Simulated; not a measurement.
# Geometry relaxation, with input and output: WSi6 (part 1 of 5)

WSi6 (slab, 7 atoms in the cell), computed with DFT PBEsol, scalar-relativistic, plane waves, PAW, spin-polarised.

The structure derives from a Materials Project entry. The input holds or restrains some coordinates. It belongs to a series of runs on one base structure; here: W put at a hollow Si-Si site. Figures and captions count atoms from 1; the log counts them from 0 in places.

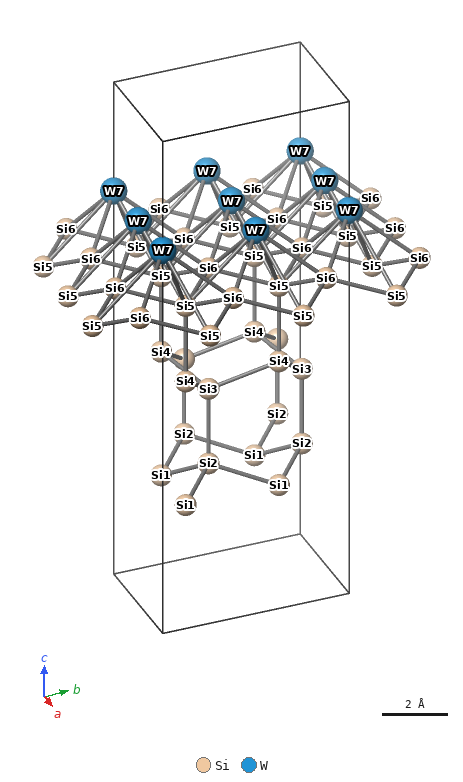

*The input geometry (ball-and-stick view of the 2 × 2 repeat of the cell, with the vacuum cut short, seen slightly off an axis; bonded neighbours outside the cell are drawn too; atoms are numbered from 1 in the order of the input). An atom can appear more than once, as a periodic image.*

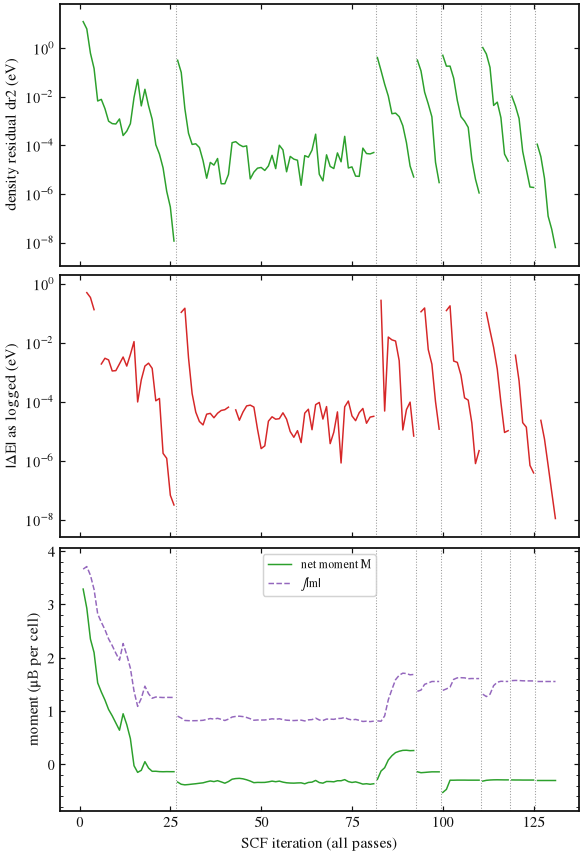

*Convergence of the self-consistent field: density residual dr2, size of the energy change and magnetic moment against the SCF iteration. The dotted lines part the SCF passes of the relaxation: geometry steps, rejected trials and re-solves on a re-selected basis.*

The 8 passes take 6 to 55 iterations each, 131 in all. The net moment goes from 3.3 to −0.3 μB per cell.

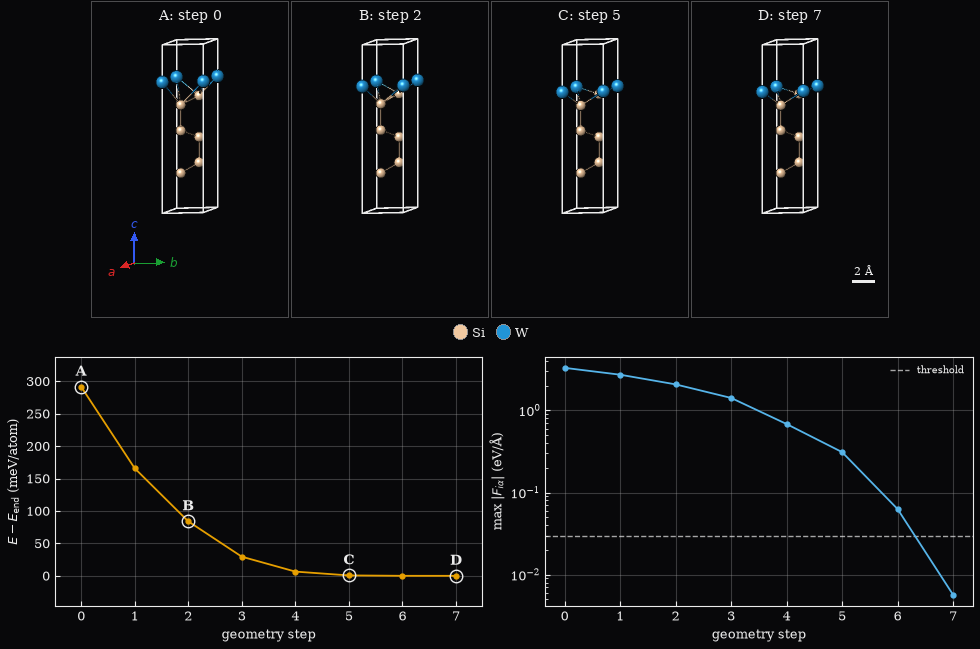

*Frames of the restrained relaxation (ball-and-stick view of the cell of the calculation, with the vacuum cut short, seen slightly off an axis) above the curves, on which the letters mark them (the first geometry is step 0 here and step 1 in the log).*

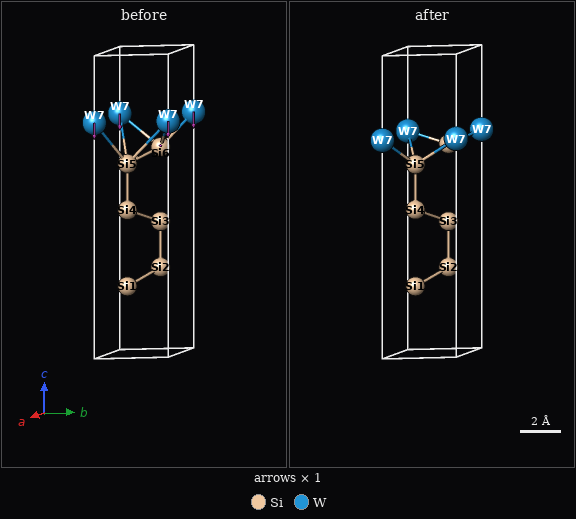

*Before (left) and after (right) the restrained relaxation, at one scale (ball-and-stick view of the cell of the calculation, with the vacuum cut short, seen slightly off an axis). The pink arrows give the displacements, at true length.*

After 7 geometry steps the energy has fallen by 292 meV per atom. Largest force component left free by the constraints: 3.3 eV/Å at the start, 0.0057 eV/Å at the end. The largest move is that of W7, 0.90 Å. Largest moves by element: W 0.90 Å, Si 0.16 Å. The cell stays as it was. Distances before and after: Si5–W7 3.182 → 2.630 Å, Si6–W7 2.739 → 2.279 Å, Si5–Si6 2.308 → 2.372 Å, Si4–Si5 2.393 → 2.336 Å. Among the angles that change: Si5–W7–Si6 97.7° → 132.8°, W7–Si6–W7 88.6° → 114.1°, Si6–W7–Si6 88.6° → 114.1°. (Atoms are counted from 1 in the order of the input.)

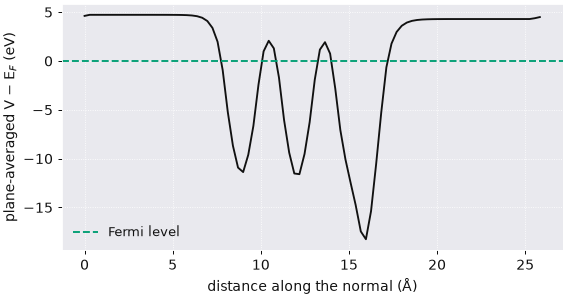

*Plane average of the electrostatic potential energy of an electron across the cell, from the Fermi level.*

The vacuum level lies 4.30 eV above the Fermi level on the upper side and 4.73 eV on the lower.

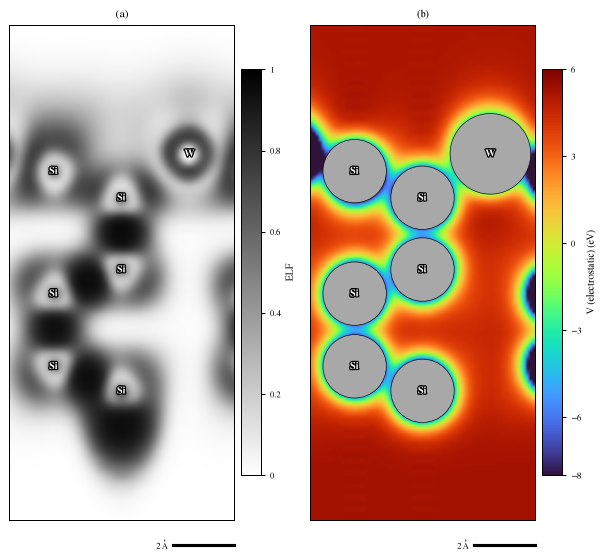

*(a) electron localisation function; (b) electrostatic potential energy of an electron on the (110) plane of the calculation cell, a cut from vacuum to vacuum. Grey discs, where drawn, cover atomic cores.*

Si–Si (2.34 Å): the ELF peaks at about 0.95 between the atoms, which marks a covalent bond. Si–W (2.63 Å): the ELF is about 0.45 at the midpoint. The strong features right at W lie inside the PAW spheres (semicore, d or f shells) and say nothing about bonding. The plotted fields are those of the smooth pseudo-waves, so they aren't physical inside the PAW spheres.

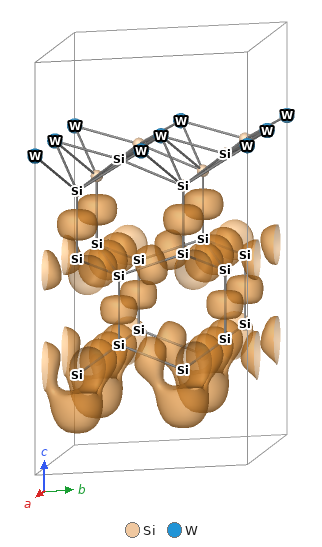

*Isosurface of the ELF at 0.8 (orange), seen slightly off an axis. Only the valence region is drawn (cores and ρ < 0.01 e/Å³ removed). Sticks mark near contacts.*

Values along some short contacts: Si–W (2.28 Å): the ELF is about 0.50 at the midpoint. Si–Si (2.34 Å): the ELF peaks at about 0.95 between the atoms (a shared electron pair).

The input that produced these results follows, with the program's output.

### Input
```yaml
crystal:
  lattice:
    - [3.824888353, 0.0, 0.0]
    - [-1.9124441765, 3.3124504803, 0.0]
    - [0.0, 0.0, 26.1211317404]
  atoms:
    - { symbol: Si, position: [0.6666666667, 0.3333333333, 0.3254070339] }
    - { symbol: Si, position: [0.3333333333, 0.6666666667, 0.3559122529] }
    - { symbol: Si, position: [0.3333333333, 0.6666666667, 0.44646421] }
    - { symbol: Si, position: [0.6666666667, 0.3333333333, 0.4756407795] }
    - { symbol: Si, position: [0.6666666667, 0.3333333333, 0.5672640833] }
    - { symbol: Si, position: [0.3333333333, 0.6666666667, 0.5929366605] }
    - { symbol: W, position: [0.0, 0.0, 0.6549554129], spin: 4.0 }
basis:
  ecutwfc: 420
kpoints:
  mp_grid: { grid: [9, 9, 1] }
hamiltonian:
  xc: pbesol
scf:
  occupations: { method: gaussian, width: 0.05 }
output:
  forces: true
  eigenvalues: true
  populations: true
  write_density: true
  write_potential: true
  elf: true
  volumetric_format: npy
magnetization:
  spin_polarized: true
relax:
  adjacent_minimum: "off"
  f_tol: 0.03
  max_steps: 70
  constraints: [{ sites: [0, 1, 2] }]
efield:
  axis: 3
  dipole_correction: true
  ramp_width: 0.04
```

Command:
```bash
dft run input.yaml --threads 1 --pin off --max-ram 2560MiB --backend cpu --events-out ev --progress --plain --runs-dir out
```

### Log
```
Engine: dft, x86_64-unknown-linux-gnu
Pseudopotentials: kind: paw
Pseudopotential: Si, paw, valence charge 4, recommended cutoff 420 eV (normal), Si.paw
Pseudopotential: W, paw, valence charge 14, recommended cutoff 420 eV (normal), W.paw
Functional definition: PBEsol
  exchange = pbesol_x
  correlation = pbesol_c
Crystal: 7 atoms, lattice volume = 330.948 Å³
Basis set: ecut = 420 eV, 6459 PW (Γ), exchange–correlation on 54×54×360 points (8 copies of the dense FFT grid, shifted against one another)
Bands: 28, of which v1, the nominal top of the filled ones, is band 19 counted from 1 (18 counted from 0)
Symmetry: 6 space group operations
k-points: 12 of 81 (time reversal used)
Non-local potential: Si, projectors of the file, l = 0: 2, l = 1: 2, l = 2: 2
Non-local potential: W, projectors of the file, l = 0: 3, l = 1: 2, l = 2: 2, l = 3: 1
PAW form: soft (Blöchl's): semilocal exchange-correlation on the pseudo side does not see the compensation charge
PAW frozen core: Si, regenerated for the run's functional, and the local potential with it (the file was generated under x = pbe(κ = 0.804, μ = 0.2195149727645171), c = pbe(β = 0.06672455060314922))
PAW frozen core: W, regenerated for the run's functional, and the local potential with it (the file was generated under x = pbe(κ = 0.804, μ = 0.2195149727645171), c = pbe(β = 0.06672455060314922))
PAW one-centre angular grid: Si, 110 points (default); XC on 64 Gauss nodes
PAW one-centre angular grid: W, 590 points (default); XC on 64 Gauss nodes
Initial density: superposition of atomic densities (neutral atoms: chi_scale 0, normalization atom)
Starting moments: Σ|m| = 4 μB on 1 of 7 sites
Initial wavefunctions: pseudopotential atomic-orbital guess
Functional: x = pbesol(κ = 0.804, μ = 0.12345679012345678), c = pbesol(β = 0.046)
```

Cost: the PBEsol relaxation behind this (7 atoms in its input) took 5.8 min on one thread of Intel Xeon 6975P-C (Granite Rapids), with a peak memory of 0.67 GiB. The host was shared, so the time is rough. The program was a development build.
